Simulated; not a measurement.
# Calculations on SiS2

**1. Relaxation**

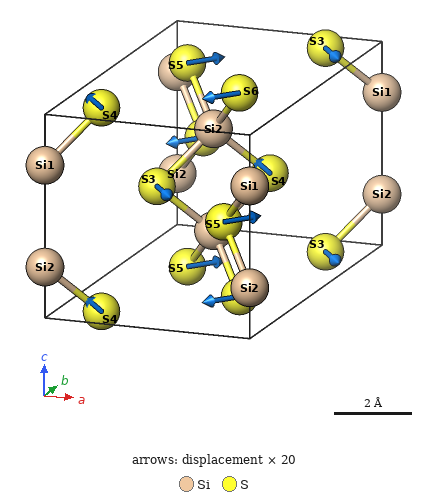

This is a relaxation of crystalline SiS2 (set up in Ibam). The starting structure is drawn; blue arrows show the displacements (the part carried along by the change of the cell is left out), 20 times their true length.

The picture is a ball-and-stick view of the conventional cell (2 times the calculation's cell), seen slightly off an axis. Lengths and directions refer to the drawn axes.

Method: DFT PBEsol, scalar-relativistic, plane waves, PAW. (plane-wave cutoff 420 eV; k-point mesh 6 × 6 × 6; occupations gaussian; smearing width 0.02 eV; no spin polarisation; cell and atoms relaxed; force threshold 0.005 eV/Å; at most 80 steps)

Which element moves most?

Sulfur: up to 0.058 Å, against 0.000 Å for silicon.

What did the optimiser do to the structure, and how much energy did it gain?

The largest moves relative to the cell, 0.058 Å, are those of S3, S4, S5 and S6. S6 goes along [−1 −1 0]. Si stays in place. The drawn cell changes at constant volume: a 5.749 → 5.979 Å (+4.0 %), b 9.821 → 9.452 Å (−3.8 %), c 5.549 → 5.544 Å (−0.1 %). Some distances before and after: Si1–S3 2.132 → 2.139 Å. The space group stays Ibam (No. 72). After 8 accepted moves (9 points after the start) the energy has fallen by 5.6 meV per cell of the calculation. The largest force component goes from 0.15 to 0.0031 eV/Å. The pressure goes from 0.56 to 0.00 GPa. The SCF was repeated once at an unchanged geometry on a basis and grid sized afresh for the cell, which shifted the energy by 0.2 meV per cell of the calculation at most. Cost: 93 s on 1 thread of Arm Neoverse V1, on a shared host, peak memory 0.47 GiB.

**2. Relaxation**

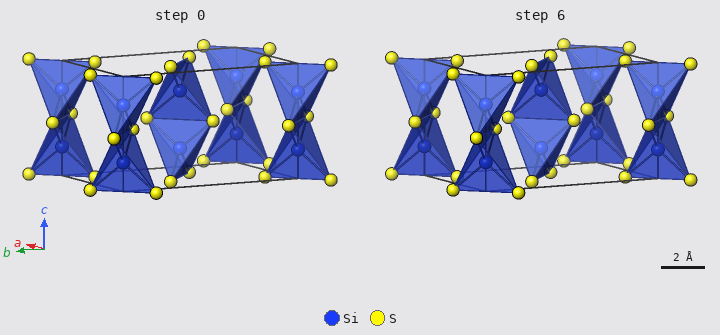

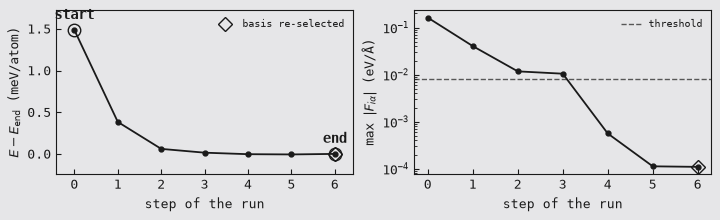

First and last geometry of a relaxation of solid SiS₂ (set up in Ibam), with the history of the run. The picture is a polyhedral view of the cell of the calculation, seen from a free direction.

Case: uniaxial strain along a of +3.0 %; b, c and atoms relaxed.

All numbers below come from DFT PBEsol, scalar-relativistic, plane waves, PAW.

Input
```yaml
crystal:
  lattice:
    - [6.1586260629, 0.0, 0.0]
    - [0.0, 9.3810313431, 0.0]
    - [0.0, 0.0, 5.5021900322]
  atoms:
    - { symbol: Si, position: [0.0, 0.0, 0.75] }
    - { symbol: Si, position: [0.0, 0.0, 0.25] }
    - { symbol: Si, position: [0.5, 0.5, 0.25] }
    - { symbol: Si, position: [0.5, 0.5, 0.75] }
    - { symbol: S, position: [0.8069451071, 0.878891998, 0.0] }
    - { symbol: S, position: [0.6930548929, 0.621108002, 0.5] }
    - { symbol: S, position: [0.3069451071, 0.621108002, 0.0] }
    - { symbol: S, position: [0.1930548929, 0.878891998, 0.5] }
    - { symbol: S, position: [0.3069451071, 0.378891998, 0.5] }
    - { symbol: S, position: [0.1930548929, 0.121108002, 0.0] }
    - { symbol: S, position: [0.8069451071, 0.121108002, 0.5] }
    - { symbol: S, position: [0.6930548929, 0.378891998, 0.0] }
basis:
  ecutwfc: 420
kpoints:
  mp_grid: { grid: [4, 4, 4] }
hamiltonian:
  xc: pbesol
scf:
  occupations: { method: gaussian, width: 0.02 }
output:
  forces: true
  stress: true
  eigenvalues: true
relax:
  adjacent_minimum: "off"
  f_tol: 0.008
  max_steps: 40
  cell: { stress_tol: 0.015, fix: [a, angles] }
```

Launched with:
```bash
dft run input.yaml --threads 1 --pin off --max-ram 2560MiB --backend cpu --events-out ev --progress --plain --runs-dir out
```

Q: What do the curves and the structures tell?

A: It converged. The largest moves relative to the cell, 0.020 Å, are those of 8 atoms (S5, S6, S7, S8 and others). S11 goes along [2 1 0]. Si stays in place. Cell: a unchanged at 6.159 Å, b 9.381 → 9.248 Å (−1.4 %), c 5.502 → 5.548 Å (+0.8 %). Volume −0.6 %. Among the contacts that change: Si1–S10 2.144 → 2.139 Å. The space group stays Ibam (No. 72). Over 5 accepted moves (6 points after the start) the energy falls by 1.5 meV per atom. Largest force component: 0.16 eV/Å at the start, 0.00011 eV/Å at the end. The pressure goes from −0.37 to −0.01 GPa. At 1 point the geometry stayed and the basis and grid were re-selected for the new cell (energy shift of less than 0.05 meV per atom at most each time). Cost: 3.1 min on 1 thread of Arm Neoverse V1, on a shared host, peak memory 0.64 GiB.

**3. A change**

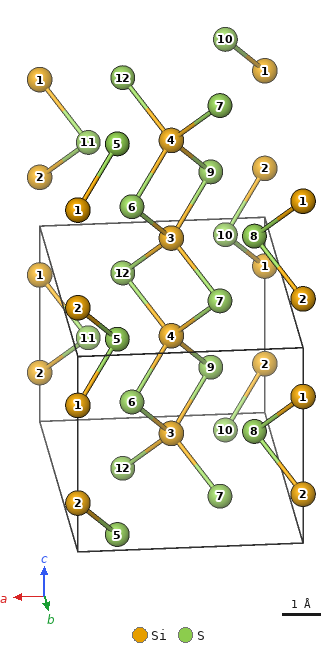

Reference structure: crystalline SiS2 (set up in Ibam). Style: ball-and-stick. Shown: the cell of the calculation, repeated 1 × 1 × 2 with one cell outlined, from a free direction.

All numbers below come from DFT PBEsol, scalar-relativistic, plane waves, PAW. Set-up: plane-wave cutoff 420 eV; k-point mesh 4 × 4 × 4; occupations gaussian; smearing width 0.02 eV; no spin polarisation.

Change: Uniaxial strain along a, +3.0 %, is applied. The b and c axes and the atoms are relaxed.

What does the calculation give for the changed structure?

Answer. The volume changes by +0.8 %, with a 5.979 → 6.159 Å (+3.0 %), b 9.452 → 9.248 Å (−2.2 %), c 5.544 → 5.548 Å (+0.1 %). The largest moves relative to the cell, 0.037 Å, are those of 8 atoms (S5, S6, S7, S8 and others). S5 goes along [2 −1 0]. Si stays in place. The space group stays Ibam (No. 72). The energy changes by less than 1 meV per atom.

Drawn alike, the variant:

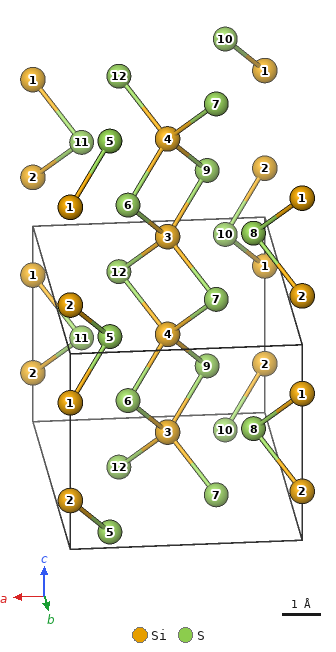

**4. Series**

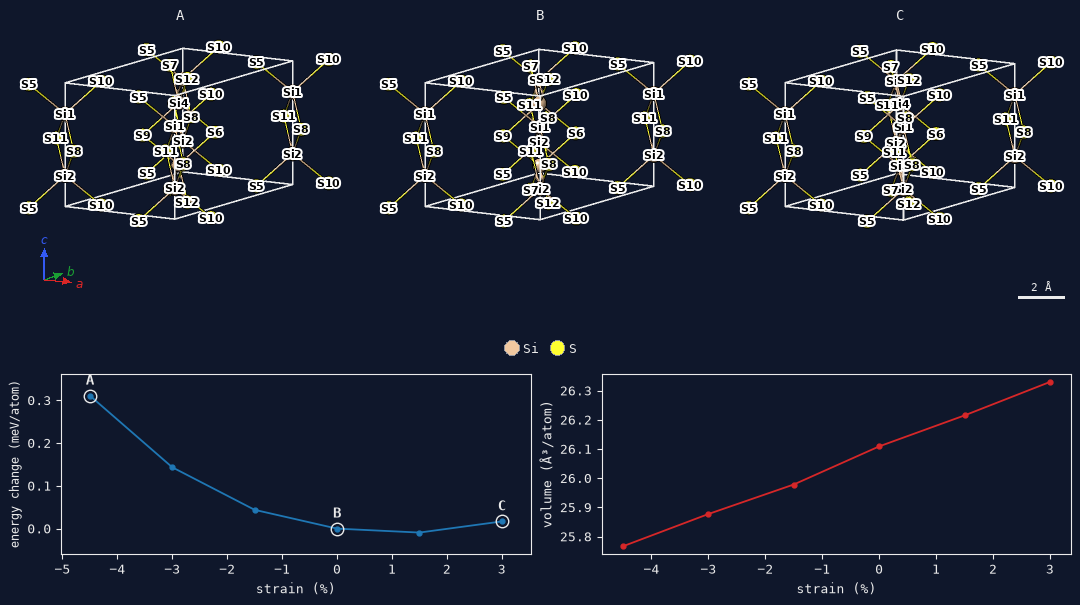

Members of a series of calculations on solid SiS2 (set up in Ibam), marked on the first curve. Style: ball-and-stick. Shown: the cell of the calculation, from a free direction.

Theory: DFT PBEsol, scalar-relativistic, plane waves, PAW. Settings: plane-wave cutoff 420 eV; k-point mesh 4 × 4 × 4; occupations gaussian; smearing width 0.02 eV; no spin polarisation.

Q: Which kind of strain is it, and how does the structure respond?

A: Uniaxial strain along a; b, c and atoms relaxed. A (strain −4.5 %): energy change 0.3 meV/atom, volume 25.77 Å³ per atom. B (strain 0.0 %): energy change 0.0 meV/atom, volume 26.11 Å³ per atom. C (strain 3.0 %): energy change 0.0 meV/atom, volume 26.33 Å³ per atom. The rest compares A with C. Cell: a 5.710 → 6.159 Å (+7.9 %), b 9.776 → 9.248 Å (−5.4 %), c 5.539 → 5.548 Å (+0.2 %). Volume +2.2 %. 
